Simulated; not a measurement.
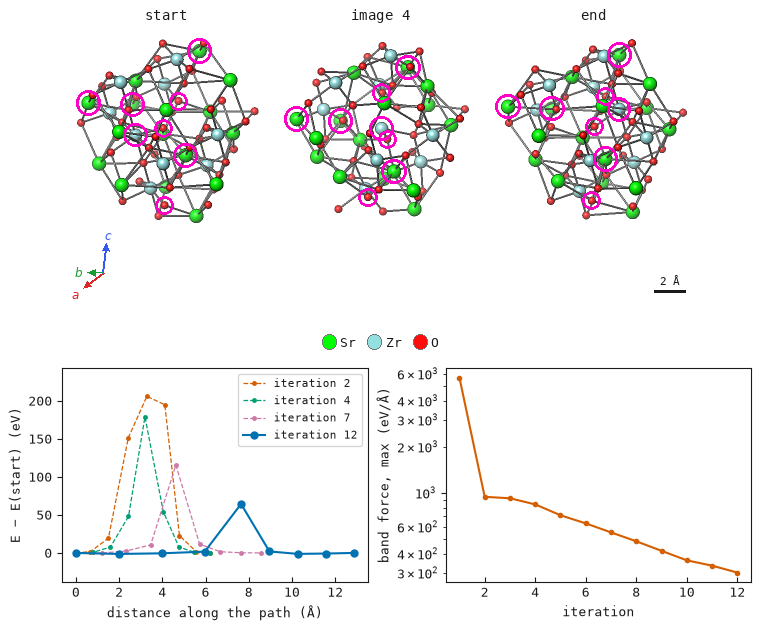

A nudged-elastic-band calculation for a defect cell of composition Sr4Zr3O12 (cell charge −4) with a Zr vacancy (19 atoms in the cell). Images are numbered from 0 (start) to 8 (end). The plot follows the band through its iterations. A ball-and-stick model of the atoms within 6.3 Å of the middle of the path, seen from a free direction. The atoms that move most are ringed. Bonds to atoms that aren't drawn are left out.

Computed with an electronic-structure code, DFT PBE, scalar-relativistic, plane waves, PAW.

Input file:
```yaml
crystal:
  lattice:
    - [4.1564773187, 4.1564773187, -4.2331048357]
    - [-4.1564773187, 4.1564773187, 4.2331048357]
    - [4.1564773187, -4.1564773187, 4.2331048357]
  atoms:
    - { symbol: Sr, position: [0.4245166012, 0.4880133019, 0.4880133019] }
    - { symbol: Sr, position: [0.5754833988, 0.0634967007, 0.0634967007] }
    - { symbol: Sr, position: [0.0, 0.0634967007, 0.4880133019] }
    - { symbol: Sr, position: [0.0, 0.4880133019, 0.0634967007] }
    - { symbol: Zr, position: [0.0, -0.0253801342, -0.0253801342] }
    - { symbol: Zr, position: [0.5, 0.0037799635, 0.5037799635] }
    - { symbol: Zr, position: [0.5, 0.5037799635, 0.0037799635] }
    - { symbol: O, position: [0.0, 0.7479745696, 0.7479745696] }
    - { symbol: O, position: [0.0, 0.2274178041, 0.2274178041] }
    - { symbol: O, position: [0.5, 0.2413474718, 0.7413474718] }
    - { symbol: O, position: [0.5, 0.7413474718, 0.2413474718] }
    - { symbol: O, position: [0.7506092723, 1.0051620442, 0.7557713166] }
    - { symbol: O, position: [0.7354995946, 0.4556265627, 0.1911261573] }
    - { symbol: O, position: [0.2645004054, 0.4556265627, 0.720126968] }
    - { symbol: O, position: [0.2493907277, 1.0051620442, 0.2545527719] }
    - { symbol: O, position: [0.7506092723, 0.7557713166, 1.0051620442] }
    - { symbol: O, position: [0.7354995946, 0.1911261573, 0.4556265627] }
    - { symbol: O, position: [0.2493907277, 0.2545527719, 1.0051620442] }
    - { symbol: O, position: [0.2645004054, 0.720126968, 0.4556265627] }
total_charge: -4
basis:
  ecutwfc: 420
kpoints:
  mp_grid: { grid: [4, 4, 4] }
hamiltonian:
  xc: pbe
scf:
  occupations: { method: gaussian, width: 0.05 }
output:
  forces: true
neb:
  images: 7
  f_tol: 0.05
  max_iterations: 60
  order_check: false
  final_atoms:
    - { symbol: Sr, position: [0.5, 0.5634965332, 0.488013488] }
    - { symbol: Sr, position: [0.5, -0.011986512, 0.0634965332] }
    - { symbol: Sr, position: [-0.0754830453, -0.011986512, 0.488013488] }
    - { symbol: Sr, position: [0.0754830453, 0.5634965332, 0.0634965332] }
    - { symbol: Zr, position: [0.0, 0.0037804805, 0.0037804805] }
    - { symbol: Zr, position: [0.0, -0.4962195195, 0.5037804805] }
    - { symbol: Zr, position: [0.5, 0.474619929, -0.025380071] }
    - { symbol: O, position: [0.0, 0.7413478225, 0.7413478225] }
    - { symbol: O, position: [0.0, 0.2413478225, 0.2413478225] }
    - { symbol: O, position: [0.5, 0.2479751462, 0.7479751462] }
    - { symbol: O, position: [0.5, 0.7274176655, 0.2274176655] }
    - { symbol: O, position: [0.7645002737, 0.9556267426, 0.7201270163] }
    - { symbol: O, position: [0.7493909979, 0.5051612958, 0.2545522938] }
    - { symbol: O, position: [0.2506090021, 0.5051612958, 0.7557702979] }
    - { symbol: O, position: [0.2354997263, 0.9556267426, 0.1911264689] }
    - { symbol: O, position: [0.7493909979, 0.7545522938, 1.0051612958] }
    - { symbol: O, position: [0.7645002737, 0.2201270163, 0.4556267426] }
    - { symbol: O, position: [0.2506090021, 0.2557702979, 1.0051612958] }
    - { symbol: O, position: [0.2354997263, 0.6911264689, 0.4556267426] }
  climbing: immediate
```

Launched with:
```bash
dft run input.yaml --threads 4 --pin off --max-ram 9216MiB --backend cpu --events-out ev --progress --plain --runs-dir out
```

Judge this run.

The result isn't final. The run hit its time limit after 12 iterations, unconverged. The largest component of the band force went from 5600 to 300 eV/Å. The barrier read from it is provisional: over the last two iterations the highest image moved from 77.52 eV to 64.37 eV. The first iteration put the highest image at 1108.00 eV. The two ends have the same energy, and the highest point, image 4, lies 64.37 eV above the start. Image 1 lies below both ends, at −1.35 eV, which may mean an intermediate minimum or an end that is no minimum.

Limits of the set-up: the periodic images lie only 7.2 Å apart, so the values are limited by the cell's size; the cell is charged, on a uniform background, and energies carry no finite-size correction.

The PBE path search behind this (19 atoms in its input) was stopped at its time limit after 31 min of wall time on 4 threads (processor not recorded). The program was a development build.
